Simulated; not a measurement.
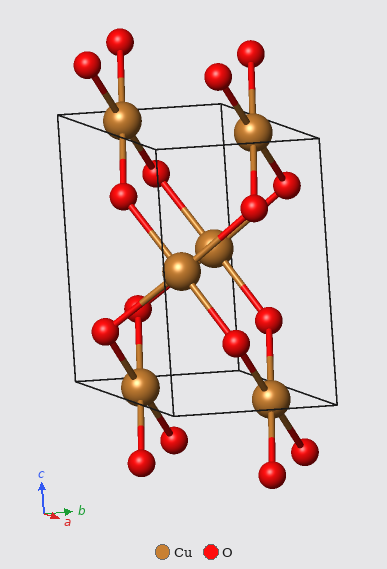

An orthographic ball-and-stick view of the structure, slightly off an axis. One conventional unit cell is outlined, and atoms on its boundary appear in each equivalent place. A few atoms beyond the faces are included.

The lattice constants are a = 4.69 Å, b = 3.43 Å, c = 5.13 Å, α = 90.00°, β = 99.65°, γ = 90.00°.

Connected in the drawing: Cu–O up to 2.40 Å (cut-off distances).

The composition is CuO.

> What are the crystal system and the lattice centring?

Base-centred monoclinic.

> Which of the 230 space groups is it?

Cc (No. 9), with Cu on 4a and O on 4a.

> Describe the coordination of Cu.

Each Cu has four O in a distorted square planar arrangement at about 1.9 to 2.0 Å. Some metal-metal contacts may not be counted.

> Is the bonded network molecular, chain-like, layered or three-dimensional?

The bonds build a three-dimensional framework.

Origin of the cell: a structure as deposited in the Crystallography Open Database. Earlier steps of the study, as a rule a relaxation of our own, may have changed the cell and positions, so they can lie some per cent off the listed ones. The program was used for an electronic-structure calculation on it.

At this level of theory the run's own cell isn't at rest (force components up to 0.7 eV/Å), so its distances can differ from those at equilibrium, the more so the softer the solid.

Time and hardware: a run of the r2SCAN single point behind this (4 atoms in its input) took 52 s of wall time on one thread of virtual AMD Turin (Zen 5), with a peak memory of 0.51 GiB. Launch command: `dft run input.yaml --threads 1 --pin off --max-ram 2560MiB --backend cpu --events-out ev --progress --plain --runs-dir out`. The host was shared with other jobs. The program was a development build.
